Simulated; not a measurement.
# Na2Se: the relaxed cell

This session works out its equilibrium cell, as the base for later structures, starting from Na2Se.

Computed with an electronic-structure code (DFT PBEsol, scalar-relativistic, plane waves, PAW, unless a step's input says otherwise).

2 further runs of the same task are left out: 2 that didn't finish.

### Step 1. The starting structure

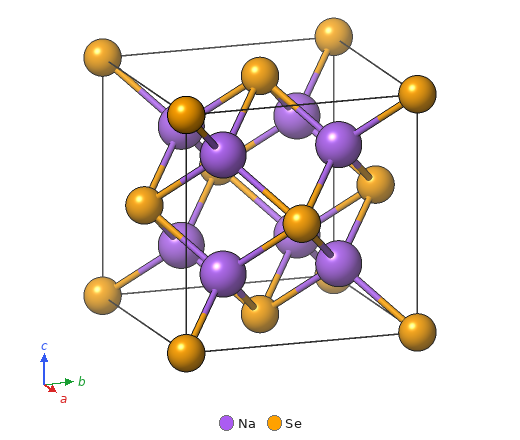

The starting structure, seen slightly off an axis (sodium purple, selenium orange). Atoms on the faces are drawn again on the opposite ones. The cell drawn here is the conventional one.

Structure file:

```cif
data_structure
_symmetry_space_group_name_H-M 'P 1'
_symmetry_Int_Tables_number 1
_cell_length_a 4.8147
_cell_length_b 4.8147
_cell_length_c 4.8147
_cell_angle_alpha 60.000
_cell_angle_beta 60.000
_cell_angle_gamma 60.000
_cell_volume 78.92
loop_
_atom_site_label
_atom_site_type_symbol
_atom_site_fract_x
_atom_site_fract_y
_atom_site_fract_z
_atom_site_occupancy
Na1 Na 0.25000 0.25000 0.25000 1
Na2 Na 0.75000 0.75000 0.75000 1
Se1 Se 0.00000 0.00000 0.00000 1
```

Source of the structure: the Crystallography Open Database.

### Step 2. Quick check of gap, pressure and forces

input.yaml

```yaml
crystal:
  lattice:
    - [0.0, 3.4045, 3.4045]
    - [3.4045, 0.0, 3.4045]
    - [3.4045, 3.4045, 0.0]
  atoms:
    - { symbol: Na, position: [0.25, 0.25, 0.25] }
    - { symbol: Na, position: [0.75, 0.75, 0.75] }
    - { symbol: Se, position: [0.0, 0.0, 0.0] }
basis:
  ecutwfc: 420
kpoints:
  mp_grid: { grid: [4, 4, 4] }
hamiltonian:
  xc: pbesol
scf:
  occupations: { method: gaussian, width: 0.1 }
output:
  forces: true
  stress: true
  eigenvalues: true
```

Started as:

```bash
> dft run input.yaml --threads 4 --pin off --max-ram 11264MiB --backend cpu --events-out ev --progress --plain --runs-dir out
```

Standard output (excerpt; [...] marks lines left out):

```text
Warning: RAYON_NUM_THREADS=4 ignored (pool sized by the plan → 4); use --threads N
[...]
Pseudopotentials: kind: paw
Pseudopotential: Na, paw, valence charge 9, recommended cutoff 420 eV (normal), Na.paw
Pseudopotential: Se, paw, valence charge 16, recommended cutoff 420 eV (normal), Se.paw
Functional definition: PBEsol
[...]
Crystal: 3 atoms, lattice volume = 78.921 Å³
Basis set: ecut = 420 eV, 1471 PW (Γ), exchange–correlation on 72×72×72 points (8 copies of the dense FFT grid, shifted against one another)
Bands: 21, of which v1, the nominal top of the filled ones, is band 17 counted from 1 (16 counted from 0)
Symmetry: 48 space group operations
Space group: Fm-3m (ITA 225), of the structure as read, at distance tolerance 4.3e-5 Å
k-points: 8 of 64
[...]
SCF iter   1: F=—  HF=-8379.072567 eV  |F-HF|=—  |Δ(HF+E_count)|=         —  Δρ=2.35e-3  dr2=3.96e-3  ethr=1.77e-3  ⟨swp⟩=5.5  Hψ=691  notcnv=0
[...]
SCF iter   7: F=-8379.068950 eV  HF=-8379.068950 eV  |F-HF|=4.04e-10  |Δ(HF+E_count)|=   1.01e-7  Δρ=9.57e-7  dr2=9.30e-10  ethr=2.94e-10  ⟨swp⟩=5.0  Hψ=623  notcnv=0
[...]
SCF converged after 7 iterations
Free energy (F): -8379.068950 eV
[...]
E sigma→0 (E₀):  -8379.068950 eV
Fermi energy:    3.582764 eV
[...]
--- Forces (eV/Å), atoms counted from 1 ---
  atom   1  Na    -0.00000000    -0.00000000    -0.00000000
  atom   2  Na    -0.00000000     0.00000000    -0.00000000
  atom   3  Se    -0.00000000     0.00000000     0.00000000
[...]
--- Stress (GPa, compression-positive) ---
       -0.381139      -0.000000       0.000000
       -0.000000      -0.381139       0.000000
        0.000000      -0.000000      -0.381139
  P = ⅓ Tr σ = -0.3811 GPa (-3.811 kbar)
--- Band table (eV; the first three rows and the last of 8) ---
  k-point 0: bands = ["-47.6768", "-47.6696", "-42.5922", "-42.5922", "-42.5922", "-42.5896", "-42.5896", "-19.7813", "-19.7813", "-19.7813", "-19.7434", "-19.7434", "-19.7434", "-7.9862", "2.6042", "2.6042", "2.6042", "4.5557", "9.5783", "9.5783", "9.5783"]
[...]
```

It took 1 s on 4 threads of Arm Neoverse V1, shared host; peak memory 0.33 GiB.

Read-out: pressure -0.4 GPa, largest force 0.00 eV/Å, gap on this mesh 1.95 eV. By this gap the next run takes a mesh of 8×8×8 and a smearing of 0.02 eV.

### Step 3. The relaxation

Edit input.yaml of step 2 so:

```diff
@@ -12,3 +12,3 @@
 kpoints:
-  mp_grid: { grid: [4, 4, 4] }
+  mp_grid: { grid: [8, 8, 8] }
 hamiltonian:
@@ -16,3 +16,3 @@
 scf:
-  occupations: { method: gaussian, width: 0.1 }
+  occupations: { method: gaussian, width: 0.02 }
 output:
@@ -21 +21,6 @@
   eigenvalues: true
+relax:
+  adjacent_minimum: "off"
+  f_tol: 0.005
+  max_steps: 80
+  cell: { stress_tol: 0.05 }
```

Started as:

```bash
> dft run input.yaml --threads 4 --pin off --max-ram 11264MiB --backend cpu --events-out ev --progress --plain --runs-dir out
```

Standard output:

```text
Warning: RAYON_NUM_THREADS=4 ignored (pool sized by the plan → 4); use --threads N
Engine: dft, aarch64-unknown-linux-gnu
[... 4 set-up lines as earlier in the session ...]
  exchange = pbesol_x
  correlation = pbesol_c
Crystal: 3 atoms, lattice volume = 78.921 Å³
Basis set: ecut = 420 eV, 1471 PW (Γ), exchange–correlation on 72×72×72 points (8 copies of the dense FFT grid, shifted against one another)
Bands: 21, of which v1, the nominal top of the filled ones, is band 17 counted from 1 (16 counted from 0)
[... 2 set-up lines as earlier in the session ...]
k-points: 29 of 512
Non-local potential: Na, projectors of the file, l = 0: 3, l = 1: 2, l = 2: 1
Non-local potential: Se, projectors of the file, l = 0: 2, l = 1: 2, l = 2: 3, l = 3: 1
PAW form: soft (Blöchl's): semilocal exchange-correlation on the pseudo side does not see the compensation charge
PAW frozen core: Na, regenerated for the run's functional, and the local potential with it (the file was generated under x = pbe(κ = 0.804, μ = 0.2195149727645171), c = pbe(β = 0.06672455060314922))
PAW frozen core: Se, regenerated for the run's functional, and the local potential with it (the file was generated under x = pbe(κ = 0.804, μ = 0.2195149727645171), c = pbe(β = 0.06672455060314922))
PAW one-centre angular grid: Na, 110 points (default); XC on 64 Gauss nodes
PAW one-centre angular grid: Se, 590 points (default); XC on 64 Gauss nodes
Initial density: superposition of atomic densities (neutral atoms: chi_scale 0, normalization atom), corrected by the library's trained network
Initial wavefunctions: pseudopotential atomic-orbital guess
Functional: x = pbesol(κ = 0.804, μ = 0.12345679012345678), c = pbesol(β = 0.046)
SCF iter   1: F=—  HF=-8379.079162 eV  |F-HF|=—  |Δ(HF+E_count)|=         —  Δρ=2.43e-3  dr2=4.74e-3  ethr=1.77e-3  ⟨swp⟩=6.0  Hψ=2573  notcnv=0
preconditioner: auto → none  [insulator: Δε(μ)=1.921 eV  Ē_g=9.144 eV  σ=0.020 eV  W_gap=1.00  n_scr=14 (ndim 8)  ℏωp=11.8 eV  f_vac=0.183  D(μ)=0.00/eV (n_scr^D=0)  ε∞_Penn≈2.7]
SCF iter   2: F=—  HF=-8379.075314 eV  |F-HF|=—  |Δ(HF+E_count)|=   3.85e-3  Δρ=7.54e-4  dr2=5.77e-4  ethr=1.39e-5  ⟨swp⟩=2.1  Hψ=1450  notcnv=0
SCF iter   3: F=—  HF=-8379.075297 eV  |F-HF|=—  |Δ(HF+E_count)|=   1.70e-5  Δρ=3.24e-4  dr2=7.15e-5  ethr=1.70e-6  ⟨swp⟩=2.0  Hψ=828  notcnv=0
SCF iter   4: F=—  HF=-8379.075268 eV  |F-HF|=—  |Δ(HF+E_count)|=   2.98e-5  Δρ=1.09e-4  dr2=2.38e-5  ethr=2.10e-7  ⟨swp⟩=2.8  Hψ=863  notcnv=0
SCF iter   5: F=—  HF=-8379.075264 eV  |F-HF|=—  |Δ(HF+E_count)|=   3.87e-6  Δρ=5.92e-5  dr2=7.63e-6  ethr=7.01e-8  ⟨swp⟩=2.1  Hψ=726  notcnv=0
SCF iter   6: F=—  HF=-8379.075262 eV  |F-HF|=—  |Δ(HF+E_count)|=   1.37e-6  Δρ=2.09e-5  dr2=9.72e-7  ethr=2.24e-8  ⟨swp⟩=2.0  Hψ=697  notcnv=0
SCF iter   7: F=-8379.075262 eV  HF=-8379.075262 eV  |F-HF|=3.35e-9  |Δ(HF+E_count)|=   2.34e-7  Δρ=1.84e-6  dr2=7.66e-9  ethr=2.94e-10  ⟨swp⟩=2.3  Hψ=1961  notcnv=0
SCF 1 converged in 7 iterations: F = -8379.075262 eV  dr2 = 7.66e-9
relax step   1: F+E_penalty+E_count = -8379.07526215 eV  Δ(F+E_penalty+E_count) = +0.000e0 eV  max|allowed force component| = 3.469e-18 eV/Å  Δτ_max = 0.0000 Å  P = -0.397 GPa  Ω = 78.921 Å³  (7 SCF iters, dr2 threshold 1.00e-7 eV, accepted)
Crystal: 3 atoms, lattice volume = 78.110 Å³
Initial density: handed on by an earlier stage of this run
Initial wavefunctions: those handed on with the density
iter 1 solved again at ethr=6.00e-7 eV; its pass at ethr=3.10e-3 eV (dr2=2.04e-4 eV) is discarded
SCF iter   1: F=—  HF=-8379.076765 eV  |F-HF|=—  |Δ(HF+E_count)|=         —  Δρ=3.96e-4  dr2=1.72e-4  ethr=6.00e-7  ⟨swp⟩=2.0  Hψ=3150  notcnv=0
preconditioner: auto → none  [insulator: Δε(μ)=1.972 eV  Ē_g=9.212 eV  σ=0.020 eV  W_gap=1.00  n_scr=14 (ndim 8)  ℏωp=11.9 eV  f_vac=0.168  D(μ)=0.00/eV (n_scr^D=0)  ε∞_Penn≈2.7]
SCF iter   2: F=—  HF=-8379.076681 eV  |F-HF|=—  |Δ(HF+E_count)|=   8.40e-5  Δρ=1.30e-4  dr2=1.80e-5  ethr=5.07e-7  ⟨swp⟩=2.0  Hψ=857  notcnv=0
SCF iter   3: F=—  HF=-8379.076679 eV  |F-HF|=—  |Δ(HF+E_count)|=   2.21e-6  Δρ=6.92e-5  dr2=3.55e-6  ethr=5.29e-8  ⟨swp⟩=2.0  Hψ=1044  notcnv=0
SCF iter   4: F=-8379.076680 eV  HF=-8379.076680 eV  |F-HF|=9.19e-8  |Δ(HF+E_count)|=   7.57e-7  Δρ=1.34e-5  dr2=2.59e-7  ethr=8.82e-10  ⟨swp⟩=3.0  Hψ=2381  notcnv=0
SCF 2 converged in 4 iterations: F = -8379.076680 eV  dr2 = 2.59e-7
relax step   2: F+E_penalty+E_count = -8379.07667966 eV  Δ(F+E_penalty+E_count) = -1.418e-3 eV  max|allowed force component| = 3.296e-17 eV/Å  Δτ_max = 0.0000 Å  P = -0.150 GPa  Ω = 78.110 Å³  energy of the carried Pulay correction = +2.786e-5 eV  (4 SCF iters, dr2 threshold 3.00e-7 eV, accepted)
Crystal: 3 atoms, lattice volume = 77.628 Å³
iter 1 solved again at ethr=2.13e-7 eV; its pass at ethr=3.10e-3 eV (dr2=7.25e-5 eV) is discarded
SCF iter   1: F=—  HF=-8379.076955 eV  |F-HF|=—  |Δ(HF+E_count)|=         —  Δρ=2.41e-4  dr2=6.08e-5  ethr=2.13e-7  ⟨swp⟩=2.1  Hψ=3110  notcnv=0
preconditioner: auto → none  [insulator: Δε(μ)=1.993 eV  Ē_g=9.241 eV  σ=0.020 eV  W_gap=1.00  n_scr=14 (ndim 8)  ℏωp=11.9 eV  f_vac=0.167  D(μ)=0.00/eV (n_scr^D=0)  ε∞_Penn≈2.7]
SCF iter   2: F=—  HF=-8379.076913 eV  |F-HF|=—  |Δ(HF+E_count)|=   4.27e-5  Δρ=8.27e-5  dr2=6.97e-6  ethr=1.79e-7  ⟨swp⟩=2.0  Hψ=881  notcnv=0
SCF iter   3: F=—  HF=-8379.076916 eV  |F-HF|=—  |Δ(HF+E_count)|=   3.42e-6  Δρ=4.35e-5  dr2=1.40e-6  ethr=2.05e-8  ⟨swp⟩=2.0  Hψ=1044  notcnv=0
SCF iter   4: F=—  HF=-8379.076917 eV  |F-HF|=—  |Δ(HF+E_count)|=   3.94e-7  Δρ=1.21e-5  dr2=1.83e-7  ethr=4.13e-9  ⟨swp⟩=2.9  Hψ=1064  notcnv=0
SCF iter   5: F=-8379.076917 eV  HF=-8379.076917 eV  |F-HF|=1.62e-9  |Δ(HF+E_count)|=   9.26e-9  Δρ=1.77e-6  dr2=3.97e-9  ethr=1.64e-10  ⟨swp⟩=4.4  Hψ=2275  notcnv=0
SCF 3 converged in 5 iterations: F = -8379.076917 eV  dr2 = 3.97e-9
relax step   3: F+E_penalty+E_count = -8379.07691656 eV  Δ(F+E_penalty+E_count) = -2.369e-4 eV  max|allowed force component| = 3.469e-17 eV/Å  Δτ_max = 0.0000 Å  P = +0.004 GPa  Ω = 77.628 Å³  energy of the carried Pulay correction = +4.454e-5 eV  (5 SCF iters, dr2 threshold 5.59e-8 eV, accepted)
Initial wavefunctions: pseudopotential atomic-orbital guess (no wavefunctions were taken with the density)
iter 1 solved again at ethr=1.45e-6 eV; its pass at ethr=3.10e-3 eV (dr2=4.92e-4 eV) is discarded
SCF iter   1: F=—  HF=-8379.076891 eV  |F-HF|=—  |Δ(HF+E_count)|=         —  Δρ=7.72e-6  dr2=1.20e-8  ethr=1.45e-6  ⟨swp⟩=2.0  Hψ=3940  notcnv=0
eigensolver tolerance schedule: the retry pair's looser diagonalisation over-reported the residual by 41183.63 of it (diagonalisation noise at an unbounded share of the residual, at the tolerance the schedule requests for it); recorded, not acted on — ethr = c·dr2/N_el stays at c = 1.0e-1
preconditioner: auto → none  [insulator: Δε(μ)=1.999 eV  Ē_g=9.246 eV  σ=0.020 eV  W_gap=1.00  n_scr=14 (ndim 8)  ℏωp=11.9 eV  f_vac=0.165  D(μ)=0.00/eV (n_scr^D=0)  ε∞_Penn≈2.7]
SCF iter   2: F=—  HF=-8379.076868 eV  |F-HF|=—  |Δ(HF+E_count)|=   2.31e-5  Δρ=3.82e-6  dr2=2.57e-9  ethr=3.51e-11  ⟨swp⟩=3.9  Hψ=1507  notcnv=0
SCF iter   3: F=—  HF=-8379.076868 eV  |F-HF|=—  |Δ(HF+E_count)|=   7.51e-9  Δρ=1.23e-6  dr2=3.54e-10  ethr=7.57e-12  ⟨swp⟩=2.0  Hψ=1049  notcnv=0
SCF iter   4: F=-8379.076868 eV  HF=-8379.076868 eV  |F-HF|=2.91e-11  |Δ(HF+E_count)|=  9.77e-10  Δρ=2.68e-7  dr2=2.27e-11  ethr=1.00e-12  ⟨swp⟩=3.9  Hψ=2887  notcnv=0
SCF 4 converged in 4 iterations: F = -8379.076868 eV  dr2 = 2.27e-11
relax step   4: F+E_penalty+E_count = -8379.07686797 eV  Δ(F+E_penalty+E_count) = +4.859e-5 eV  max|allowed force component| = 2.236e-17 eV/Å  Δτ_max = 0.0000 Å  P = +0.005 GPa  Ω = 77.628 Å³  stress off target by 5.12e-3 GPa  SCF on the basis re-selected at this cell (its energy is not comparable with the rows above)  (4 SCF iters)
basis re-selected at this cell: Δ(F+E_penalty+E_count) = +4.859e-5 eV, ΔP = +0.001 GPa vs the last step (what re-selecting the basis moved, of the pressure what is left beyond the Pulay correction that the steps carried, after the strain that the cell walked since its last selection, with what the two solves' SCF thresholds leave and, on support functions, any second-order correction that the steps lacked; it is no measure of the basis error at this ecutwfc). This SCF's stress stands 5.12e-3 GPa from its target on what of the cell is left free (relax.cell.stress_tol is 5.00e-2 GPa) and its largest allowed force component is 2.24e-17 eV/Å (relax.f_tol is 5.00e-3 eV/Å): within both
SCF converged after 4 iterations
Free energy (F): -8379.076868 eV
Harris-Foulkes:  -8379.076868 eV  (|F-HF|=2.91e-11)
Internal energy: -8379.076868 eV  (E = F + TS)
E sigma→0 (E₀):  -8379.076868 eV
Fermi energy:    3.708802 eV
--- Per-component energies (eV) ---
  E_band       = -854.002691
  E_kinetic    = 361.773634
  E_local      = -5421.036850  (includes V_loc(G=0)·N_el)
  E_nonlocal   = -361.314347
  E_hartree    = 2312.357821
  E_xc         = -181.132363
  E_vxc        = -198.761250  (∫ρ·V_xc dr)
  E_paw        = -2374.357284  (= ΣΔE_a)
  E_vpaw       = 140.621336  (= ΣTr[D̂ρ^β])
  E_aug_tail   = -0.000640  (compensation charges beyond the density's cutoff)
  E_ewald      = -2716.484677
  E_core_change = 1.117838  (= ΣΔE_core)
  E_smearing   = -0.000000  (= −TS)
  E_closure    = 0.000000  (closes the sum)
  Σ components = -8379.076868   (vs F -8379.076868, Δ=0.00e0)
--- Forces (eV/Å), atoms counted from 1 ---
  atom   1  Na    -0.00000000     0.00000000     0.00000000
  atom   2  Na     0.00000000    -0.00000000    -0.00000000
  atom   3  Se    -0.00000000     0.00000000     0.00000000
  max |Σ_I F_I| component: 5.78e-18 eV/Å
--- Stress (GPa, compression-positive) ---
        0.005121      -0.000000      -0.000000
       -0.000000       0.005121      -0.000000
       -0.000000      -0.000000       0.005121
  P = ⅓ Tr σ = 0.0051 GPa (0.051 kbar)
--- Band table (eV; the first three rows and the last of 29) ---
  k-point 0: bands = ["-47.5295", "-47.5218", "-42.4856", "-42.4856", "-42.4856", "-42.4829", "-42.4829", "-19.6360", "-19.6360", "-19.6360", "-19.5959", "-19.5959", "-19.5959", "-7.9053", "2.7092", "2.7092", "2.7092", "4.7082", "9.7398", "9.7398", "9.7398"]
  k-point 1: bands = ["-47.5292", "-47.5221", "-42.4856", "-42.4856", "-42.4855", "-42.4829", "-42.4829", "-19.6350", "-19.6345", "-19.6345", "-19.5982", "-19.5975", "-19.5975", "-7.8760", "2.2707", "2.6841", "2.6841", "5.2413", "9.5449", "9.8442", "9.8442"]
  k-point 2: bands = ["-47.5284", "-47.5229", "-42.4855", "-42.4855", "-42.4855", "-42.4829", "-42.4829", "-19.6321", "-19.6304", "-19.6304", "-19.6043", "-19.6020", "-19.6020", "-7.8040", "1.5893", "2.6258", "2.6258", "6.1125", "9.2125", "9.7147", "9.7147"]
  k-point 28: bands = ["-47.5256", "-47.5256", "-42.4855", "-42.4855", "-42.4855", "-42.4829", "-42.4829", "-19.6520", "-19.6477", "-19.6174", "-19.6174", "-19.5882", "-19.5878", "-7.6320", "1.5730", "1.5730", "2.0366", "7.1623", "9.2524", "9.4716", "9.4716"]
--- Relaxed structure (3 steps of the walk, 3 accepted, 1 SCFs on fresh bases) ---
  F+E_penalty+E_count = -8379.07686797 eV   max|allowed force component| = 2.236e-17 eV/Å   (the final SCF, on the basis selected at the relaxed cell)
  cell:  # Å, volume = 77.6279 Å³
    - [4.076297626316472e-34, 3.3858098773056438, 3.3858098773056438]
    - [3.3858098773056438, -2.1655331139806256e-34, 3.3858098773056438]
    - [3.3858098773056438, 3.3858098773056438, -7.260905146876216e-34]
  atoms:
    - { symbol: Na, position: [0.25, 0.25, 0.25] }
    - { symbol: Na, position: [0.7499999999999999, 0.7499999999999999, 0.7499999999999999] }
    - { symbol: Se, position: [7.778392344051838e-35, -7.581968294959619e-35, -9.074791068060479e-35] }
```

Wall time 4 s (4 threads of Arm Neoverse V1, shared host); peak memory 0.4 GiB.

Step by step:

```
step  energy from step 1 (eV/cell)  largest force component (eV/Å)  pressure (GPa)  volume (Å³)
   1                        0.0000                          0.0000           -0.40        78.92
   2                       -0.0014                          0.0000           -0.15        78.11
   3                       -0.0017                          0.0000            0.00        77.63
   4                       -0.0016                          0.0000            0.01        77.63
```

Step 1 is the start. Step 4 repeats the geometry before it on a plane-wave basis chosen anew for that cell, so its energy need not be comparable with the rows above.

Lengths and angles in the start's conventional setting:

|  | before | after | change |
| --- | --- | --- | --- |
| a (Å) | 6.809 | 6.772 | -0.5 % |
| b (Å) | 6.809 | 6.772 | -0.5 % |
| c (Å) | 6.809 | 6.772 | -0.5 % |
| volume (Å³/atom) | 26.31 | 25.88 | -1.6 % |
| shortest distance (Å) | 2.948 | 2.932 | -0.5 % |
| space group (0.01 Å) | Fm-3m | Fm-3m | same |

Forces and stress were held to the start's 48 operations: a distortion of lower symmetry was not tested.

### Step 4. Summary of results

```
                                                               quantity                                                                      value
                                            relaxed cell (conventional)  a = 6.772 Å, b = 6.772 Å, c = 6.772 Å, α = 90.00°, β = 90.00°, γ = 90.00°
                                                   space group (0.01 Å)                                                            Fm-3m (No. 225)
                                                                 volume                                                              25.88 Å³/atom
formation energy (elements from runs with the same settings, not shown)                                                              -1.04 eV/atom
```

What this shows: Relaxation lowered the volume by 1.6 %. The start is a reported cell, which holds thermal expansion that this zero-temperature run lacks.
